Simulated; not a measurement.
System: fluorite-type SrCl2, space group Fm-3m, 3 atoms in the primitive cell, relaxed with r2SCAN; cubic a = 6.995 Å. Starting point: PBE, built-in PAW set, no spin polarisation, no spin-orbit coupling, 4×4×4 k mesh, 420 eV cutoff, fixed occupations. Many-body step: G0W0 with empty bands 139, screening cutoff 80 eV and frequency treatment contour deformation.

In PBE the smallest gap over these k points is 5.31 eV, with direct gaps of 5.51 eV at X, 5.64 eV at Γ and 6.33 eV at W.

> What does G0W0 give?

Over the k points that were corrected, the smallest gap goes from 5.31 eV in PBE (X to Γ) to 7.27 eV in G0W0 (X to Γ), a change of +1.96 eV (+37 %). Counted from the valence top, the lowest empty level moves by +2.30 eV at X, +1.96 eV at Γ and +2.40 eV at W; over the 8 points that were corrected the shifts run from +1.96 to +2.72 eV: a spread of 0.76 eV on a mean of 2.35 eV, so one scissor shift doesn't describe this level. The top filled level also moves against the valence top, by −0.16 eV at L. The quasiparticle weight (renormalisation factor) lies between 0.79 and 0.85 for the top filled and first empty levels.

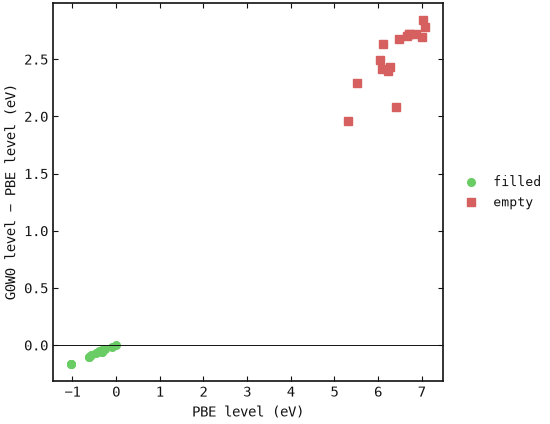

Change of each level from PBE to G0W0 against its PBE energy, both sets counted from their own valence top.

| k point | PBE direct gap (eV) | G0W0 direct gap (eV) |
| --- | --- | --- |
| X | 5.51 | 7.81 |
| Γ | 5.64 | 7.66 |
| W | 6.33 | 8.75 |

Bands, cutoffs and mesh are finite, so these values aren't at the basis limit.

The run behind this (3 atoms in its input) took 13 s of wall time on 2 threads of Arm Neoverse V2, with a peak memory of 0.36 GiB. Command: `dft run input.yaml --threads 2 --pin off --max-ram 3686MiB --backend cpu --events-out ev --progress --plain --runs-dir out`. The host was shared, and the program was a development build.
